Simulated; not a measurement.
**Geometry relaxation of SrNi2Ge2 (part 1 of 2)**

SrNi2Ge2 (I4/mmm, 5 atoms in the cell), computed with DFT, PBE, plane waves, PAW, no spin polarisation.

The structure derives from a Materials Project entry. Figures and captions count atoms from 1; the log counts them from 0 in places.

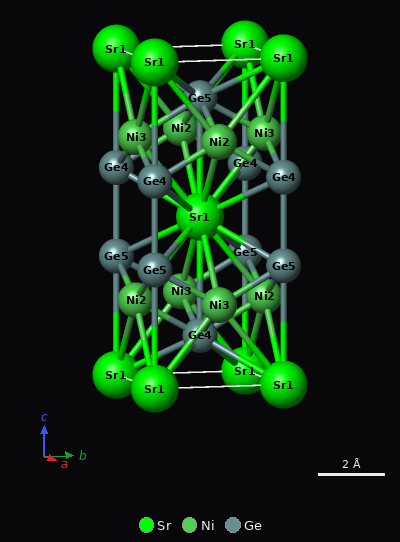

**Figure 1.** The structure as given in the input (ball-and-stick view of the cell 2 times as large as that of the calculation, set on its symmetry axes, seen slightly off an axis; atoms are numbered from 1 in the order of the input).

### Summary

- outcome: converged
- space group (tolerance 0.01 Å): I4/mmm (139)
- electrons treated: 74
- free energy: −23816.1083 eV
- Fermi energy: 13.294 eV
- gap on the k-point mesh: none (metallic)
- pressure: 8.67 GPa
- final volume: 82.86 Å³
- largest force (length of the vector) at the end: 0.002 eV/Å
- final cell: a = 5.747 Å, b = 5.747 Å, c = 5.747 Å, α = 138.38°, β = 138.38°, γ = 60.32°
- hardware: 1 thread of Arm Neoverse V1, 24 GiB of memory available, shared host
- wall time: 40 s
- peak memory: 0.44 GiB

Settings chosen away from the usual ones: volume x 0.91, shape and atoms relaxed. These settings are looser than, or depart from, a standard set-up, so the numbers are not reference values for this system. Results for this metal are sensitive to the k-point mesh. The run has no spin polarisation, so a magnetic state may lie lower.

### Input
```yaml
crystal:
  lattice:
    - [-2.0396708665, 2.0396708665, 4.9790668312]
    - [2.0396708665, -2.0396708665, 4.9790668312]
    - [2.0396708665, 2.0396708665, -4.9790668312]
  atoms:
    - { symbol: Sr, position: [0.0, 0.0, 0.0] }
    - { symbol: Ni, position: [0.25, 0.75, 0.5] }
    - { symbol: Ni, position: [0.75, 0.25, 0.5] }
    - { symbol: Ge, position: [0.6357131443, 0.6357131443, 0.0] }
    - { symbol: Ge, position: [0.3642868557, 0.3642868557, 0.0] }
basis:
  ecutwfc: 420
kpoints:
  mp_grid: { grid: [6, 6, 6] }
hamiltonian:
  xc: pbe
scf:
  occupations: { method: fermi_dirac, width: 0.15 }
output:
  forces: true
  stress: true
  eigenvalues: true
relax:
  adjacent_minimum: "off"
  f_tol: 0.01
  max_steps: 30
  cell: { stress_tol: 0.1, fix: [volume] }
```

Launched with:
```bash
dft run input.yaml --threads 1 --pin off --max-ram 2560MiB --backend cpu --events-out ev --progress --plain --runs-dir out
```

### The program's output
```
band count auto-derived: 46 (N_el = 74.0; filled up to band 37; 45 by the electrons, moments and atoms)
Engine: dft, aarch64-unknown-linux-gnu
Pseudopotentials: kind: paw
Pseudopotential: Sr, paw, valence charge 10, recommended cutoff 420 eV (normal), Sr.paw
Pseudopotential: Ni, paw, valence charge 18, recommended cutoff 420 eV (normal), Ni.paw
Pseudopotential: Ge, paw, valence charge 14, recommended cutoff 420 eV (normal), Ge.paw
Functional definition: PBE
  parameter kappa = 0.804
  parameter beta = 0.06672455060314922
  exchange = pbe_x(kappa = kappa, mu = beta*pi^2/3)
  correlation = pbe_c(beta = beta)
Crystal: 5 atoms, lattice volume = 82.857 Å³
Basis set: ecut = 420 eV, 1637 PW (Γ), exchange–correlation on 80×80×80 points (8 copies of the dense FFT grid, shifted against one another)
Bands: 46, of which v1, the nominal top of the filled ones, is band 37 counted from 1 (36 counted from 0)
Symmetry: 16 space group operations
Space group: I4/mmm (ITA 139), of the structure as read, at distance tolerance 4.4e-5 Å
k-points: 30 of 216
Non-local potential: Sr, projectors of the file, l = 0: 3, l = 1: 2, l = 2: 2
Non-local potential: Ni, projectors of the file, l = 0: 3, l = 1: 2, l = 2: 3, l = 3: 1
Non-local potential: Ge, projectors of the file, l = 0: 2, l = 1: 2, l = 2: 3, l = 3: 1
PAW form: soft (Blöchl's): semilocal exchange-correlation on the pseudo side does not see the compensation charge
PAW one-centre angular grid: Sr, 110 points (default); XC on 64 Gauss nodes
PAW one-centre angular grid: Ni, 590 points (default); XC on 64 Gauss nodes
PAW one-centre angular grid: Ge, 590 points (default); XC on 64 Gauss nodes
Initial density: superposition of atomic densities (neutral atoms: chi_scale 0, normalization atom), corrected by the library's trained network
Initial wavefunctions: pseudopotential atomic-orbital guess
Functional: x = pbe(κ = 0.804, μ = 0.2195149727645171), c = pbe(β = 0.06672455060314922)
SCF iter   1: F=—  HF=-23816.098956 eV  |F-HF|=—  |Δ(HF+E_count)|=         —  Δρ=2.80e-3  dr2=7.70e-3  ethr=1.77e-3  ⟨swp⟩=6.8  Hψ=5741  notcnv=0  defer=9
preconditioner: auto → Kerker (q_TF=auto, 2.677 Å⁻¹)  [metal: Δε(μ)=0.043 eV  Ē_g=16.385 eV  σ=0.150 eV  W_gap=0.07  n_scr=32 (ndim 8)  ℏωp=30.5 eV  f_vac=0.000  D(μ)=3.06/eV (n_scr^D=32)]
SCF iter   2: F=—  HF=-23816.104722 eV  |F-HF|=—  |Δ(HF+E_count)|=   5.77e-3  Δρ=1.74e-3  dr2=2.04e-3  ethr=1.04e-5  ⟨swp⟩=2.3  Hψ=2655  notcnv=0  defer=11
SCF iter   3: F=—  HF=-23816.104632 eV  |F-HF|=—  |Δ(HF+E_count)|=   8.98e-5  Δρ=9.17e-4  dr2=6.84e-4  ethr=2.76e-6  ⟨swp⟩=1.0  Hψ=1352  notcnv=0  defer=11
SCF iter   4: F=—  HF=-23816.104608 eV  |F-HF|=—  |Δ(HF+E_count)|=   2.40e-5  Δρ=3.11e-4  dr2=9.50e-5  ethr=9.24e-7  ⟨swp⟩=1.1  Hψ=1356  notcnv=0  defer=11
SCF iter   5: F=—  HF=-23816.104597 eV  |F-HF|=—  |Δ(HF+E_count)|=   1.09e-5  Δρ=5.88e-5  dr2=5.67e-6  ethr=1.28e-7  ⟨swp⟩=2.0  Hψ=1908  notcnv=0  defer=11
SCF iter   6: F=—  HF=-23816.104596 eV  |F-HF|=—  |Δ(HF+E_count)|=   1.17e-6  Δρ=3.30e-5  dr2=1.64e-6  ethr=7.67e-9  ⟨swp⟩=2.0  Hψ=2124  notcnv=0  defer=11
SCF iter   7: F=—  HF=-23816.104595 eV  |F-HF|=—  |Δ(HF+E_count)|=   8.21e-7  Δρ=1.29e-5  dr2=1.90e-7  ethr=2.22e-9  ⟨swp⟩=2.0  Hψ=2178  notcnv=0  defer=11
SCF iter   8: F=—  HF=-23816.104595 eV  |F-HF|=—  |Δ(HF+E_count)|=   5.97e-8  Δρ=1.35e-5  dr2=2.15e-7  ethr=1.35e-10  ⟨swp⟩=8.4  Hψ=5853  notcnv=0
SCF iter   9: F=-23816.104595 eV  HF=-23816.104595 eV  |F-HF|=5.78e-8  |Δ(HF+E_count)|=   2.70e-8  Δρ=7.12e-6  dr2=6.08e-8  ethr=1.35e-10  ⟨swp⟩=3.0  Hψ=5049  notcnv=0
SCF 1 converged in 9 iterations: F = -23816.104595 eV  dr2 = 6.08e-8
  greatest PAW one-centre occupation: 1.001 electrons in one spin orbital (limit 2), on the Ni atom at site 2 (counted from 0), in its partial waves of l = 1
relax step   1: F+E_penalty+E_count = -23816.10459524 eV  Δ(F+E_penalty+E_count) = +0.000e0 eV  max|allowed force component| = 1.979e-1 eV/Å  Δτ_max = 0.0000 Å  P = +9.114 GPa  Ω = 82.857 Å³  fix = [volume]  reactions: volume +9.114 GPa  (9 SCF iters, dr2 threshold 1.00e-7 eV, accepted)
Basis set: ecut = 420 eV, 1653 PW (Γ), exchange–correlation on 80×80×80 points (8 copies of the dense FFT grid, shifted against one another)
Initial density: handed on by an earlier stage of this run
Initial wavefunctions: those handed on with the density
iter 1 solved again at ethr=3.20e-7 eV; its pass at ethr=3.10e-3 eV (dr2=2.37e-4 eV) is discarded
SCF iter   1: F=—  HF=-23816.107614 eV  |F-HF|=—  |Δ(HF+E_count)|=         —  Δρ=6.90e-4  dr2=2.43e-4  ethr=3.20e-7  ⟨swp⟩=2.1  Hψ=5922  notcnv=0
preconditioner: auto → Kerker (q_TF=auto, 2.677 Å⁻¹)  [metal: Δε(μ)=0.045 eV  Ē_g=16.378 eV  σ=0.150 eV  W_gap=0.08  n_scr=32 (ndim 8)  ℏωp=30.5 eV  f_vac=0.000  D(μ)=3.10/eV (n_scr^D=32)]
SCF iter   2: F=—  HF=-23816.107605 eV  |F-HF|=—  |Δ(HF+E_count)|=   8.90e-6  Δρ=3.87e-4  dr2=1.04e-4  ethr=3.20e-7  ⟨swp⟩=1.0  Hψ=1380  notcnv=0
SCF iter   3: F=—  HF=-23816.107595 eV  |F-HF|=—  |Δ(HF+E_count)|=   9.74e-6  Δρ=7.34e-5  dr2=8.72e-6  ethr=1.41e-7  ⟨swp⟩=1.2  Hψ=1404  notcnv=0
SCF iter   4: F=—  HF=-23816.107594 eV  |F-HF|=—  |Δ(HF+E_count)|=   1.47e-6  Δρ=4.02e-5  dr2=1.34e-6  ethr=1.18e-8  ⟨swp⟩=2.0  Hψ=1999  notcnv=0
iter 5 did not close the SCF: its close was put off for the readings that it lacked (scf_convergence_deferred on its scf_iter line)
SCF iter   5: F=-23816.107593 eV  HF=-23816.107594 eV  |F-HF|=1.67e-7  |Δ(HF+E_count)|=   4.18e-7  Δρ=1.57e-5  dr2=2.23e-7  ethr=1.80e-9  ⟨swp⟩=2.0  Hψ=2221  notcnv=0
SCF iter   6: F=-23816.107593 eV  HF=-23816.107593 eV  |F-HF|=3.02e-8  |Δ(HF+E_count)|=   3.63e-8  Δρ=6.42e-6  dr2=4.10e-8  ethr=3.02e-10  ⟨swp⟩=3.0  Hψ=5677  notcnv=0
SCF 2 converged in 6 iterations: F = -23816.107593 eV  dr2 = 4.10e-8
relax step   2: F+E_penalty+E_count = -23816.10759345 eV  Δ(F+E_penalty+E_count) = -2.998e-3 eV  max|allowed force component| = 8.895e-2 eV/Å  Δτ_max = 0.0098 Å  P = +8.861 GPa  Ω = 82.857 Å³  energy of the carried Pulay correction = +6.196e-18 eV  fix = [volume]  reactions: volume +8.861 GPa  (6 SCF iters, dr2 threshold 5.00e-7 eV, accepted)
iter 1 solved again at ethr=2.21e-7 eV; its pass at ethr=3.10e-3 eV (dr2=1.64e-4 eV) is discarded
SCF iter   1: F=—  HF=-23816.108341 eV  |F-HF|=—  |Δ(HF+E_count)|=         —  Δρ=5.66e-4  dr2=1.67e-4  ethr=2.21e-7  ⟨swp⟩=2.1  Hψ=5947  notcnv=0
preconditioner: auto → Kerker (q_TF=auto, 2.677 Å⁻¹)  [metal: Δε(μ)=0.036 eV  Ē_g=16.375 eV  σ=0.150 eV  W_gap=0.06  n_scr=32 (ndim 8)  ℏωp=30.5 eV  f_vac=0.000  D(μ)=3.13/eV (n_scr^D=32)]
SCF iter   2: F=—  HF=-23816.108338 eV  |F-HF|=—  |Δ(HF+E_count)|=   3.16e-6  Δρ=3.18e-4  dr2=7.23e-5  ethr=2.21e-7  ⟨swp⟩=1.0  Hψ=1380  notcnv=0
SCF iter   3: F=—  HF=-23816.108331 eV  |F-HF|=—  |Δ(HF+E_count)|=   7.09e-6  Δρ=5.92e-5  dr2=5.81e-6  ethr=9.77e-8  ⟨swp⟩=1.2  Hψ=1406  notcnv=0
SCF iter   4: F=—  HF=-23816.108330 eV  |F-HF|=—  |Δ(HF+E_count)|=   8.92e-7  Δρ=3.43e-5  dr2=8.39e-7  ethr=7.86e-9  ⟨swp⟩=2.0  Hψ=2065  notcnv=0
iter 5 did not close the SCF: its close was put off for the readings that it lacked (scf_convergence_deferred on its scf_iter line)
SCF iter   5: F=-23816.108330 eV  HF=-23816.108330 eV  |F-HF|=1.10e-7  |Δ(HF+E_count)|=   2.77e-7  Δρ=1.22e-5  dr2=1.41e-7  ethr=1.13e-9  ⟨swp⟩=2.0  Hψ=2224  notcnv=0
SCF iter   6: F=-23816.108330 eV  HF=-23816.108330 eV  |F-HF|=2.26e-8  |Δ(HF+E_count)|=   2.39e-8  Δρ=5.38e-6  dr2=2.79e-8  ethr=1.90e-10  ⟨swp⟩=2.7  Hψ=4804  notcnv=0
SCF 3 converged in 6 iterations: F = -23816.108330 eV  dr2 = 2.79e-8
relax step   3: F+E_penalty+E_count = -23816.10832972 eV  Δ(F+E_penalty+E_count) = -7.363e-4 eV  max|allowed force component| = 2.266e-3 eV/Å  Δτ_max = 0.0080 Å  P = +8.666 GPa  Ω = 82.857 Å³  energy of the carried Pulay correction = +1.239e-17 eV  fix = [volume]  reactions: volume +8.666 GPa  (6 SCF iters, dr2 threshold 4.95e-7 eV, accepted)
Initial wavefunctions: pseudopotential atomic-orbital guess (no wavefunctions were taken with the density)
iter 1 solved again at ethr=1.12e-5 eV; its pass at ethr=3.10e-3 eV (dr2=8.32e-3 eV) is discarded
SCF iter   1: F=—  HF=-23816.108316 eV  |F-HF|=—  |Δ(HF+E_count)|=         —  Δρ=4.89e-5  dr2=1.16e-7  ethr=1.12e-5  ⟨swp⟩=2.2  Hψ=8447  notcnv=0
eigensolver tolerance schedule: the retry pair's looser diagonalisation over-reported the residual by 71541.62 of it (diagonalisation noise at an unbounded share of the residual, at the tolerance the schedule requests for it); recorded, not acted on — ethr = c·dr2/N_el stays at c = 1.0e-1
preconditioner: auto → Kerker (q_TF=auto, 2.677 Å⁻¹)  [metal: Δε(μ)=0.036 eV  Ē_g=16.377 eV  σ=0.150 eV  W_gap=0.06  n_scr=32 (ndim 8)  ℏωp=30.5 eV  f_vac=0.000  D(μ)=3.12/eV (n_scr^D=32)]
SCF iter   2: F=—  HF=-23816.108332 eV  |F-HF|=—  |Δ(HF+E_count)|=   1.64e-5  Δρ=2.63e-5  dr2=8.02e-8  ethr=1.57e-10  ⟨swp⟩=4.1  Hψ=4211  notcnv=0
SCF iter   3: F=—  HF=-23816.108334 eV  |F-HF|=—  |Δ(HF+E_count)|=   1.71e-6  Δρ=1.54e-5  dr2=2.57e-8  ethr=1.08e-10  ⟨swp⟩=1.0  Hψ=1380  notcnv=0
SCF iter   4: F=—  HF=-23816.108335 eV  |F-HF|=—  |Δ(HF+E_count)|=   9.97e-7  Δρ=1.68e-6  dr2=4.00e-9  ethr=3.47e-11  ⟨swp⟩=1.9  Hψ=1507  notcnv=0
SCF iter   5: F=—  HF=-23816.108335 eV  |F-HF|=—  |Δ(HF+E_count)|=   3.18e-9  Δρ=9.37e-7  dr2=1.36e-9  ethr=5.40e-12  ⟨swp⟩=2.0  Hψ=1975  notcnv=0
SCF iter   6: F=—  HF=-23816.108335 eV  |F-HF|=—  |Δ(HF+E_count)|=   1.05e-9  Δρ=5.12e-7  dr2=2.62e-10  ethr=1.83e-12  ⟨swp⟩=2.0  Hψ=1862  notcnv=0
SCF iter   7: F=-23816.108335 eV  HF=-23816.108335 eV  |F-HF|=7.28e-12  |Δ(HF+E_count)|=  6.40e-10  Δρ=1.31e-7  dr2=1.60e-11  ethr=1.00e-12  ⟨swp⟩=5.2  Hψ=4776  notcnv=0
SCF 4 converged in 7 iterations: F = -23816.108335 eV  dr2 = 1.60e-11
relax step   4: F+E_penalty+E_count = -23816.10833478 eV  Δ(F+E_penalty+E_count) = -5.058e-6 eV  max|allowed force component| = 2.291e-3 eV/Å  Δτ_max = 0.0000 Å  P = +8.666 GPa  Ω = 82.857 Å³  fix = [volume]  reactions: volume +8.666 GPa  stress off target by 4.24e-3 GPa on what of the cell is left free  SCF on the basis re-selected at this cell (its energy is not comparable with the rows above)  (7 SCF iters)
```

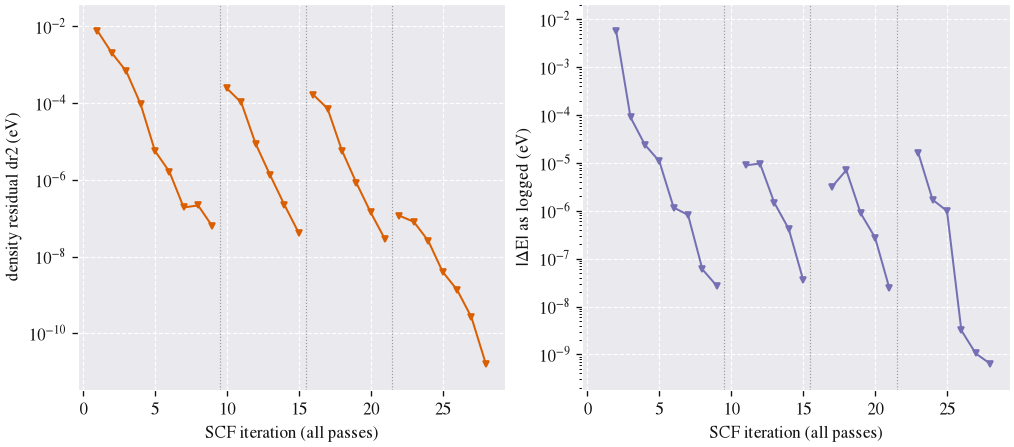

**Figure 2.** Convergence of the self-consistent field: density residual dr2 and size of the energy change against the SCF iteration. The dotted lines part the SCF passes of the relaxation: geometry steps, rejected trials and re-solves on a re-selected basis. The passes take 9, 6, 6 and 7 iterations.
